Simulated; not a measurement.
Consider Zn.

The calculation's input:

```
crystal:
  lattice:
    - [0.0, 1.964776, 1.964776]
    - [1.964776, 0.0, 1.964776]
    - [1.964776, 1.964776, 0.0]
  atoms:
    - { symbol: Zn, position: [0.0, 0.0, 0.0] }
basis:
  ecutwfc: 420
kpoints:
  mp_grid: { grid: [18, 18, 18] }
hamiltonian:
  xc: pbe
scf:
  occupations: { method: gaussian, width: 0.1 }
output:
  forces: true
  stress: true
  eigenvalues: true
  populations: true
  write_density: true
  write_potential: true
  elf: true
  volumetric_format: npy
```

Command:

```sh
dft run input.yaml --threads 1 --pin off --max-ram 2560MiB --backend cpu --events-out ev --progress --plain --runs-dir out
```

Below, planes, directions and counts refer to the conventional cell (a = 3.93 Å, b = 3.93 Å, c = 3.93 Å, α = 90.00°, β = 90.00°, γ = 90.00°).

Space group Fm-3m; a cell that goes back to a database of computed crystals (as listed there, or changed since), not necessarily the ambient phase.

Method: DFT PBE, scalar-relativistic, plane waves, PAW.

> What will maps of the valence pseudo-density and electron localisation function show?

Zn–Zn (2.78 Å): ρ at the midpoint is about 0.22 e/Å³, with its minimum of 0.19 e/Å³ about 1.2 Å from Zn; the ELF is about 0.30 at the midpoint; no localised pair shows between them.

> Metal or insulator at this level of theory?

It is metallic or semimetallic at this level of theory: no gap opens.

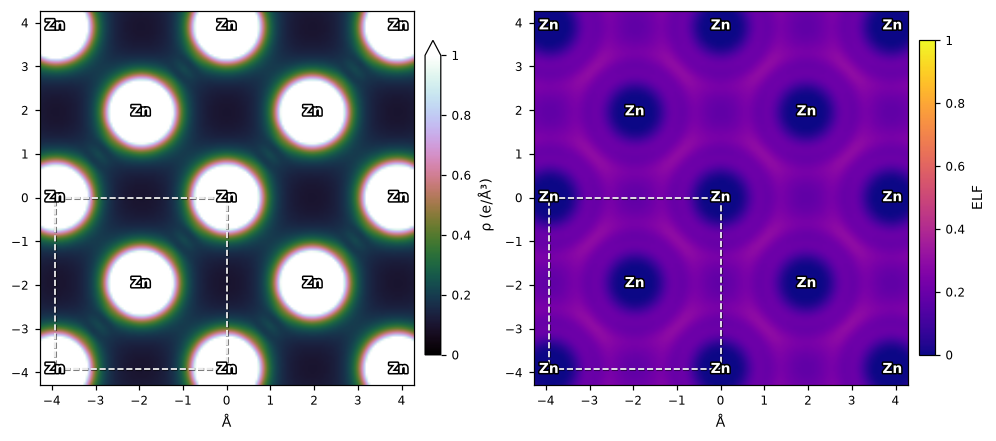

Computed valence pseudo-density and electron localisation function on the (010) plane of the conventional cell, in this order. 

In a PAW calculation such maps are meaningful between the atoms, not at the nuclei.

Time and hardware: the PBE single point behind this took 1.5 s of wall time on one thread of Intel Xeon 6975P-C (Granite Rapids). The host was shared, and the program was a development build.
